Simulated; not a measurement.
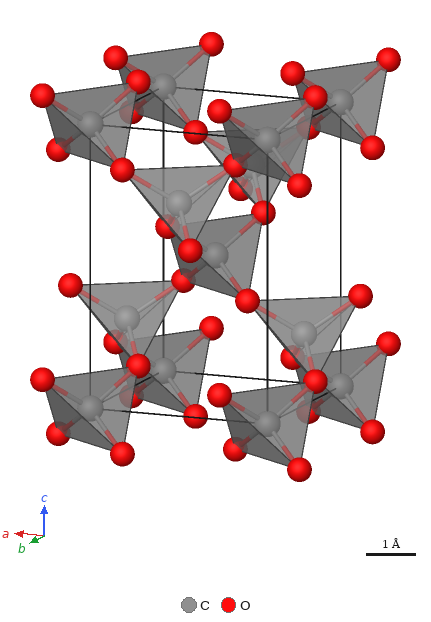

*The structure as given in the input (polyhedral view of the cell 2 times as large as that of the calculation, set on its symmetry axes, seen at an oblique angle; polyhedra are completed across the faces of the cell). An atom can appear more than once, as a periodic image.*

**Band-structure calculation of CO$_{2}$ (part 1 of 2)**

CO$_{2}$ (6 atoms in the cell), computed with DFT, HSE06, plane waves, PAW, no spin polarisation (unnamed code).

The structure derives from an entry of the Crystallography Open Database. The geometry comes from this level: r2SCAN (a point of a series of strains). Figures and captions count atoms from 1; the log counts them from 0 in places.

**Output**
```
Warning: output.stress: scf.convergence.dr2_threshold = 1e-7 eV (the SCF's general default) is looser than the 6e-10 eV advised for a printed stress (1e-10 eV for each atom of the cell: 6). What an SCF threshold leaves in a stress goes as its square root, and in the free energy as the threshold itself, and one threshold admits the most on a small cell: of the crystals measured, under no hybrid functional and no lock of the moments, on runs that ended without the residual-converged pass, on stresses that held no estimate of that error, the worst erred by over 100 MPa in a component at 1e-7 eV an atom and by under 5 at 1e-10. Set scf.convergence.dr2_threshold to 6e-10 eV or tighter. The threshold is an SCF's pass mark: one that does not reach it within its budget of iterations ends unconverged, or closes short of it on a stop that the run arms, and scf.convergence.dr2_threshold's page says what that costs each kind of run
Warning: output.stress: scf.exx.energy_threshold = 1e-6 eV is looser than the 6e-8 eV advised for a stress under a hybrid functional (1e-8 eV for each atom of the cell: 6). Every SCF of the exchange loop can meet its threshold on dr2 while the loop round them stops early: no threshold on dr2 bounds what that leaves in the stress. Set scf.exx.energy_threshold to 6e-8 eV or tighter. The threshold is the loop's pass mark: a loop that does not reach it within its budget of cycles ends unconverged, and scf.exx.energy_threshold's page has the law
scf.n_extra_bands = 5 over 16 filled bands (N_el = 32.0): the run solves 21 bands
Engine: dft, aarch64-unknown-linux-gnu
Pseudopotentials: kind: paw
Pseudopotential: C, paw, valence charge 4, recommended cutoff 420 eV (normal), C.paw
Pseudopotential: O, paw, valence charge 6, recommended cutoff 420 eV (normal), O.paw
Functional definition: HSE06
  parameter a = 0.25
  parameter omega = 0.11/bohr
  exchange = pbe_x - a*pbe_x_sr(omega) + a*exact_x_sr(omega)
  correlation = pbe_c
davidson cushion auto → on  (no smearing: the cushion is to keep the highest requested band from converging to the state above it; pin scf.eigensolver.cushion to override)
Crystal: 6 atoms, lattice volume = 45.356 Å³
Basis set: ecut = 420 eV, 901 PW (Γ), exchange–correlation on 60×60×60 points (8 copies of the dense FFT grid, shifted against one another)
Bands: 21, of which v1, the nominal top of the filled ones, is band 16 counted from 1 (15 counted from 0)
Symmetry: 8 space group operations
Space group: I-42d (ITA 122), of the structure as read, at distance tolerance 3.6e-5 Å
k-points: 30 of 216 (time reversal used)
Non-local potential: C, projectors of the file, l = 0: 2, l = 1: 2, l = 2: 1
Non-local potential: O, projectors of the file, l = 0: 2, l = 1: 2, l = 2: 1
PAW form: soft (Blöchl's): semilocal exchange-correlation on the pseudo side does not see the compensation charge
PAW frozen core: C, regenerated for the run's functional, and the local potential with it (the file was generated under x = pbe(κ = 0.804, μ = 0.2195149727645171), c = pbe(β = 0.06672455060314922))
PAW frozen core: O, regenerated for the run's functional, and the local potential with it (the file was generated under x = pbe(κ = 0.804, μ = 0.2195149727645171), c = pbe(β = 0.06672455060314922))
PAW one-centre angular grid: C, 110 points (default); XC on 64 Gauss nodes
PAW one-centre angular grid: O, 110 points (default); XC on 96 Gauss nodes
Initial density: superposition of atomic densities (neutral atoms: chi_scale 0, normalization atom), corrected by the library's trained network
Initial wavefunctions: pseudopotential atomic-orbital guess
Functional: x = pbe(κ = 0.804, μ = 0.2195149727645171), c = pbe(β = 0.06672455060314922), warm-up for x = pbe(κ = 0.804, μ = 0.2195149727645171) + 0.25 (exact − pbe) at short range (hse, ω = 0.20786987370883472 Å⁻¹), c = pbe(β = 0.06672455060314922); HSE06 as pw.x's `hse` composes it (authors' and Libxc's form: `xc: wpbeh`)
SCF iter   1: F=—  HF=-2766.881746 eV  |F-HF|=—  |Δ(HF+E_count)|=         —  Δρ=5.71e-3  dr2=9.44e-3  ethr=1.77e-3  ⟨swp⟩=5.8  Hψ=2937  notcnv=0
preconditioner: auto → none  [insulator: Δε(μ)=7.859 eV  Ē_g=18.882 eV  n_scr=14 (ndim 8)  ℏωp=31.2 eV  f_vac=0.029]
SCF iter   2: F=-2766.883328 eV  HF=-2766.883225 eV  |F-HF|=1.03e-4  |Δ(HF+E_count)|=   1.48e-3  Δρ=2.78e-3  dr2=1.18e-3  ethr=2.95e-5  ⟨swp⟩=3.8  Hψ=2072  notcnv=0
SCF 1 stopped early in 2 iterations: F = -2766.883328 eV  dr2 = 1.18e-3
  greatest PAW one-centre occupation: 0.865 electrons in one spin orbital (limit 2), on the O atom at site 5 (counted from 0), in its partial waves of l = 0
Initial density: handed on by an earlier stage of this run
Initial wavefunctions: those handed on with the density
Functional: x = pbe(κ = 0.804, μ = 0.2195149727645171) + 0.25 (exact − pbe) at short range (hse, ω = 0.20786987370883472 Å⁻¹), c = pbe(β = 0.06672455060314922); HSE06 as pw.x's `hse` composes it (authors' and Libxc's form: `xc: wpbeh`)
Exchange kernel: α = 0.2500, screened, ω = 0.2079 Å⁻¹, Wigner–Seitz truncation, v(0) = 1046.6312 eV·Å³, q-mesh 6×6×6, nearest image of the exchange supercell L = 23.46 Å, pair-density grid 20×20×20, without the augmentation charges, whose exchange is taken in its separable form by FFT convolution over the k-point mesh (sized by the pseudopotential files, 25×25×20 at the most), smooth part of the exact exchange by density-matrix convolution
Frozen-core exchange: fock
SCF iter   1: F=—  HF=-2766.191171 eV  |F-HF|=—  |Δ(HF+E_count)|=         —  Δρ=1.35e-2  dr2=4.89e-2  ethr=3.70e-5  ⟨swp⟩=6.2  Hψ=2882  notcnv=0
preconditioner: auto → none  [insulator: Δε(μ)=10.011 eV  Ē_g=21.864 eV  n_scr=14 (ndim 8)  ℏωp=31.2 eV  f_vac=0.029]
SCF iter   2: F=—  HF=-2766.174344 eV  |F-HF|=—  |Δ(HF+E_count)|=   1.68e-2  Δρ=5.98e-3  dr2=4.94e-3  ethr=3.70e-5  ⟨swp⟩=3.4  Hψ=1980  notcnv=0
SCF iter   3: F=—  HF=-2766.186313 eV  |F-HF|=—  |Δ(HF+E_count)|=   1.20e-2  Δρ=2.95e-3  dr2=2.00e-3  ethr=1.23e-5  ⟨swp⟩=3.7  Hψ=1822  notcnv=0
iter 4 solved again at ethr=1.73e-7 eV; its pass at ethr=6.12e-6 eV (dr2=5.53e-5 eV) is discarded
SCF iter   4: F=—  HF=-2766.185725 eV  |F-HF|=—  |Δ(HF+E_count)|=   5.88e-4  Δρ=6.73e-4  dr2=7.77e-5  ethr=1.73e-7  ⟨swp⟩=2.9  Hψ=3059  notcnv=0
SCF iter   5: F=—  HF=-2766.185963 eV  |F-HF|=—  |Δ(HF+E_count)|=   2.38e-4  Δρ=4.46e-4  dr2=6.42e-5  ethr=1.71e-7  ⟨swp⟩=4.0  Hψ=1956  notcnv=0  defer=4
SCF iter   6: F=-2766.185939 eV  HF=-2766.185942 eV  |F-HF|=3.61e-6  |Δ(HF+E_count)|=   2.05e-5  Δρ=1.14e-4  dr2=5.09e-6  ethr=1.71e-7  ⟨swp⟩=3.0  Hψ=1914  notcnv=0
SCF 2 stopped early in 6 iterations: F = -2766.185939 eV  dr2 = 5.09e-6
  Residual-converged pass: ⟨swp⟩=4.0  Hψ=1912  notcnv=0  max |occ|·‖R‖ = 6.5e-6 eV (tolerance 6.7e-6 eV)  dr2=5.16e-6  dr2_onsite=1.44e-7  max |Δocc| = 0.0e0
  greatest PAW one-centre occupation: 0.869 electrons in one spin orbital (limit 2), on the O atom at site 5 (counted from 0), in its partial waves of l = 0
hybrid outer 1: dexx = +1.451e-2 eV, tail = 4.72e-5 eV
Exchange kernel: α = 0.2500, screened, ω = 0.2079 Å⁻¹, Wigner–Seitz truncation, v(0) = 1046.6312 eV·Å³, q-mesh 6×6×6, nearest image of the exchange supercell L = 23.46 Å, pair-density grid 20×20×20, without the augmentation charges, whose exchange is taken in its separable form by FFT convolution over the k-point mesh (sized by the pseudopotential files, 25×25×20 at the most), smooth part of the exact exchange by density-matrix convolution
Frozen-core exchange: fock
SCF iter   1: F=—  HF=-2766.186133 eV  |F-HF|=—  |Δ(HF+E_count)|=         —  Δρ=7.14e-5  dr2=1.13e-6  ethr=7.38e-7  ⟨swp⟩=3.4  Hψ=1636  notcnv=0
preconditioner: auto → none  [insulator: Δε(μ)=9.974 eV  Ē_g=21.810 eV  n_scr=14 (ndim 8)  ℏωp=31.2 eV  f_vac=0.036]
SCF iter   2: F=—  HF=-2766.186133 eV  |F-HF|=—  |Δ(HF+E_count)|=   1.53e-7  Δρ=2.43e-5  dr2=1.64e-7  ethr=2.82e-9  ⟨swp⟩=4.3  Hψ=2212  notcnv=0
SCF iter   3: F=—  HF=-2766.186134 eV  |F-HF|=—  |Δ(HF+E_count)|=   7.87e-7  Δρ=1.73e-5  dr2=9.71e-8  ethr=2.36e-10  ⟨swp⟩=4.9  Hψ=2183  notcnv=0  defer=9
SCF iter   4: F=-2766.186134 eV  HF=-2766.186134 eV  |F-HF|=2.16e-9  |Δ(HF+E_count)|=   3.23e-8  Δρ=3.94e-6  dr2=2.99e-9  ethr=2.36e-10  ⟨swp⟩=3.0  Hψ=1702  notcnv=0
SCF 3 converged in 4 iterations: F = -2766.186134 eV  dr2 = 2.99e-9
  Residual-converged pass: ⟨swp⟩=4.0  Hψ=1863  notcnv=0  max |occ|·‖R‖ = 7.3e-7 eV (tolerance 7.7e-7 eV)  dr2=3.14e-9  dr2_onsite=5.02e-10  max |Δocc| = 0.0e0
```

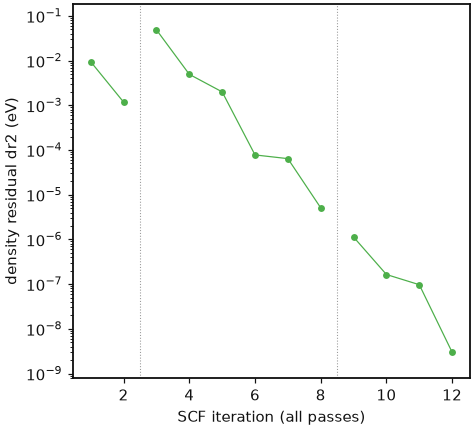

*Convergence of the self-consistent field: density residual dr2 against the SCF iteration. The run starts with a semilocal functional; after that each stretch between dotted lines is one SCF of the hybrid functional between two exact rebuilds of the exchange operator by the outer loop. Early passes are stopped at a loose threshold.*

The passes take 2, 6 and 4 iterations.

```
hybrid outer 2: dexx = +9.475e-7 eV, tail = 2.23e-8 eV, Δε = 1.79e-3 eV (about 4.19e-5 eV left of the loop's levels), ΔF = 9.54e-3 eV/Å (tail 9.44e-4)
NSCF: frozen V_eff on 9 k-points
hybrid SCF converged: 2 outer / 10 inner (+2 warm-up), last move |dexx| = 9.48e-7 eV, tail = 2.23e-8 eV
Stability not checked: this state was not tested for a lower state beside it, because the functional holds exact exchange (a hybrid, or Hartree-Fock), whose exchange loop this test does not read (fock_operator; see scf.lower_state_search)
Free energy (F): -2766.186134 eV
Frozen-core exchange: fock
Harris-Foulkes:  -2766.186134 eV  (|F-HF|=2.16e-9)
Internal energy: -2766.186134 eV  (E = F + TS)
E sigma→0 (E₀):  -2766.186134 eV
Fermi energy:    4.032788 eV
--- Per-component energies (eV) ---
  E_band       = -166.470083
  E_kinetic    = 887.633806
  E_local      = -1731.292340  (includes V_loc(G=0)·N_el)
  E_nonlocal   = 239.283153
  E_hartree    = 575.196619
  E_xc         = -312.007080
  E_vxc        = -391.927042  (∫ρ·V_xc dr)
  E_exx        = -95.795375  (= α·E_x^exact, valence–valence)
  E_paw        = -812.180266  (= ΣΔE_a)
  E_vpaw       = -128.981363  (= ΣTr[D̂ρ^β])
  E_aug_tail   = 0.009985  (compensation charges beyond the density's cutoff)
  E_ewald      = -1516.893557
  E_core_change = -0.141076  (= ΣΔE_core)
  E_smearing   = -0.000000  (= −TS)
  E_closure    = -0.000003  (closes the sum)
  Σ components = -2766.186134   (vs F -2766.186134, Δ=4.55e-13)
--- Forces (eV/Å), atoms counted from 1 ---
  atom   1  C     -0.00000000     0.00000000     0.00000000
  atom   2  C     -0.00000000     0.00000000     0.00000000
  atom   3  O     -0.41166769     0.00000000     0.00000000
  atom   4  O     -0.00000000     0.41166769     0.00000000
  atom   5  O      0.41166769    -0.00000000     0.00000000
  atom   6  O      0.00000000    -0.41166769     0.00000000
  max |Σ_I F_I| component: 9.71e-17 eV/Å
--- Stress (GPa, compression-positive) ---
       -4.355936      -0.000000       0.000000
       -0.000000      -4.355936      -0.000000
        0.000000      -0.000000      -2.615451
  P = ⅓ Tr σ = -3.7758 GPa (-37.758 kbar)
--- Band table (eV; the first three rows and the last of 30) ---
  k-point 0: bands = ["-21.9502", "-16.4174", "-16.4174", "-15.6540", "-11.4147", "-6.0911", "-6.0911", "-4.7329", "-0.8785", "-0.0253", "1.2754", "2.6365", "2.6365", "3.2562", "3.2562", "3.7321", "14.0064", "15.9707", "16.0484", "16.0484", "19.2155"]
  k-point 1: bands = ["-21.6825", "-17.0682", "-16.4792", "-15.8174", "-10.7585", "-6.4932", "-5.6846", "-4.3809", "-1.1762", "0.4646", "1.5060", "2.2754", "2.8420", "2.8909", "3.0411", "3.4447", "14.3544", "15.9998", "16.3342", "16.5736", "19.0177"]
  k-point 2: bands = ["-20.9157", "-18.3833", "-16.5622", "-16.1918", "-9.4309", "-7.2446", "-4.7566", "-3.8834", "-1.5143", "0.6145", "1.0104", "1.7381", "2.8187", "2.8843", "3.3974", "3.4328", "14.9184", "15.8765", "16.7606", "17.1203", "18.5304"]
  k-point 29: bands = ["-19.7265", "-19.7265", "-16.7174", "-16.7174", "-7.0706", "-7.0706", "-4.6044", "-4.6044", "0.5041", "0.5041", "0.6297", "0.6297", "1.0209", "1.0209", "3.9700", "3.9700", "15.3960", "15.3960", "17.5368", "17.5368", "18.1414"]
```

The HSE06 single point behind this (6 atoms in its input) took 36 s (wall time) on 4 threads of Arm Neoverse V2, with a peak memory of 1.3 GiB. Launch command: `dft run input.yaml --threads 4 --pin off --max-ram 4608MiB --backend cpu --events-out ev --progress --plain --runs-dir out`. The host was shared with other jobs. The unnamed code was a development build.
